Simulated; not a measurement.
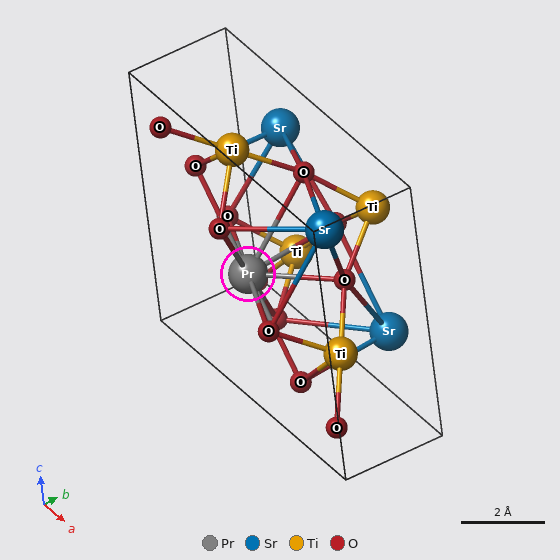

The crystal in a ball-and-stick representation, seen slightly off an axis. The box is the supercell; atoms on or close to its faces, edges and corners are drawn wherever they repeat. The host is SrTiO$_{3}$, in a cell of 20 sites, and the cell is neutral. A ring marks the defect's site.

**What imperfection does the supercell contain?**

Praseodymium on a strontium site (a substitutional impurity). It is bonded to twelve O in a distorted cuboctahedral arrangement at about 2.5 to 2.9 Å.

The atoms were relaxed in the host's cell with DFT PBE+U, scalar-relativistic, plane waves, PAW.

The PBE+U relaxation behind this (20 atoms in its input) needed 54 s of wall time on 8 threads of Arm Neoverse V1, with a peak memory of 1.1 GiB. The machine was shared, so the time is rough. The program was a development build.
